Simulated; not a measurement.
Start from this file.

```
CELL_PARAMETERS angstrom
3.93542 0.00000 0.00000
0.00000 3.93542 0.00000
0.00000 0.00000 28.32667
ATOMIC_POSITIONS crystal
Sr 0.50000 0.50000 0.06843
Sr 0.00000 0.00000 0.43157
Sr 0.00000 0.00000 0.29765
Sr 0.50000 0.50000 0.20235
Ti 0.00000 0.00000 0.00000
Ti 0.50000 0.50000 0.35963
Ti 0.00000 0.00000 0.14037
O 0.00000 0.50000 0.13914
O 0.50000 0.50000 0.29054
O 0.00000 0.00000 0.20946
O 0.50000 0.00000 0.00000
O 0.00000 0.50000 0.00000
O 0.00000 0.00000 0.06950
O 0.50000 0.50000 0.43050
O 0.50000 0.00000 0.13914
O 0.00000 0.50000 0.36086
O 0.50000 0.00000 0.36086
Sr 0.00000 0.00000 0.56843
Sr 0.50000 0.50000 0.93157
Sr 0.50000 0.50000 0.79765
Sr 0.00000 0.00000 0.70235
Ti 0.50000 0.50000 0.50000
Ti 0.00000 0.00000 0.85963
Ti 0.50000 0.50000 0.64037
O 0.50000 0.00000 0.63914
O 0.00000 0.00000 0.79054
O 0.50000 0.50000 0.70946
O 0.00000 0.50000 0.50000
O 0.50000 0.00000 0.50000
O 0.50000 0.50000 0.56950
O 0.00000 0.00000 0.93050
O 0.00000 0.50000 0.63914
O 0.50000 0.00000 0.86086
O 0.00000 0.50000 0.86086
```

Before looking at a picture, describe the arrangement of atoms.

Answer. Chemical formula Sr4Ti3O10. Space group I4/mmm (No. 139), lattice body-centred tetragonal. It has 34 atoms to the cell (8 Sr, 6 Ti, 20 O). The polyhedra are TiO6 octahedra; they share corners. About every Ti there are six O in an octahedral arrangement at 1.96 to 2.01 Å. Sr takes two kinds of site: 4e with twelve O in a cuboctahedral arrangement at 2.76 to 2.81 Å; 4e with nine O at 2.50 to 2.79 Å. Neighbours within bonding distance: O 6. With all bonds counted the structure is a three-dimensional framework. Leaving out the bonds to Sr, what remains is Ti3O10 layers parallel to (001).

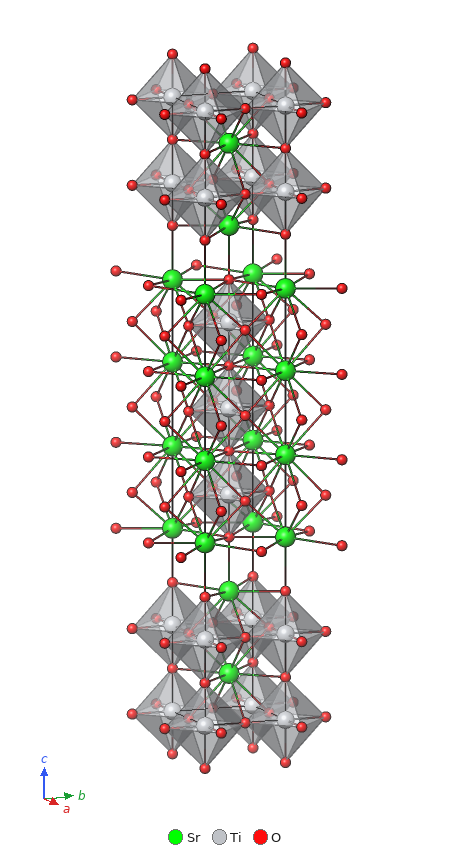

Crystal structure, polyhedral style, seen slightly off an axis. The parallelepiped is the conventional unit cell. Some neighbours outside the box are added.

The initial geometry was a structure listed in the Materials Project. What is shown is the relaxed result from DFT, PBE, plane waves, PAW.

Cost: the PBE relaxation behind this (17 atoms in its input) took 10 s (wall time) on one NVIDIA H100 GPU, with 4 threads of AMD EPYC 7R13 (Zen 3). The host was shared, and the program was a development build.
